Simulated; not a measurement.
System: MgCdTe₂.

Input

```
crystal:
  lattice:
    - [4.61361599, 0.0, 0.0]
    - [0.0, 4.61361599, 0.0]
    - [0.0, 0.0, 6.49046659]
  atoms:
    - { symbol: Mg, position: [0.5, 0.5, 0.5] }
    - { symbol: Cd, position: [0.0, 0.0, 0.0] }
    - { symbol: Te, position: [0.0, 0.5, 0.25544965] }
    - { symbol: Te, position: [0.5, 0.0, 0.74455035] }
basis:
  ecutwfc: 420
kpoints:
  mp_grid: { grid: [6, 6, 4] }
hamiltonian:
  xc: pbe
scf:
  occupations: { method: gaussian, width: 0.02 }
output:
  forces: true
  stress: true
  eigenvalues: true
  write_density: true
  write_potential: true
  elf: true
  volumetric_format: npy
relax:
  adjacent_minimum: "off"
  f_tol: 0.01
  max_steps: 80
  cell: { stress_tol: 0.05 }
```

Run with:

```sh
dft run input.yaml --threads 1 --pin off --max-ram 2560MiB --backend cpu --events-out ev --progress --plain --runs-dir out
```

Below, planes, directions and counts refer to the conventional cell (a = 4.65 Å, b = 4.65 Å, c = 6.54 Å, α = 90.00°, β = 90.00°, γ = 90.00°).

The fields are those of the run's last geometry, not of the input's.

Space group P-4m2; a structure taken from a database or generated by program, which may or may not match a known phase.

All numbers below come from DFT PBE, scalar-relativistic, plane waves, PAW.

**What can the converged valence pseudo-density and electron localisation function tell about the bonding?**

Mg–Te (2.82 Å): ρ is about 0.31 e/Å³ halfway; the ELF peaks at about 0.85 in the valence shell of Te, 1.4 Å from its nucleus, and is about 0.85 at the midpoint.

**Does the calculation make it a metal, or give it a gap?**

It is gapped, with a Kohn–Sham gap of 1.4 eV at the computed k-points (the band edges may lie off the mesh, which would make the gap smaller).

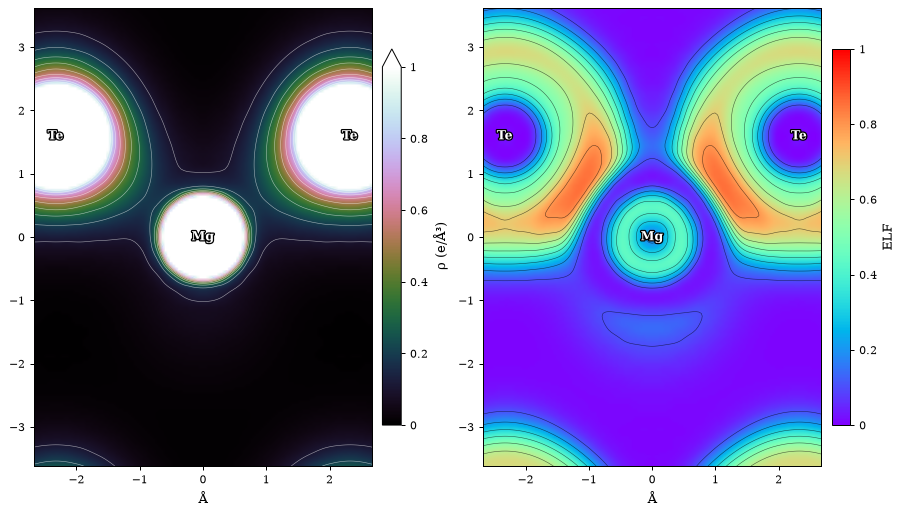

Computed valence pseudo-density and electron localisation function on the (100) plane of the conventional cell, in this order. 

Cost: a run of the PBE cell relaxation behind this (4 atoms in its input) needed 81 s on one thread of Intel Xeon Platinum 8375C (Ice Lake), with a peak memory of 0.5 GiB. The host was shared, and the program was a development build.
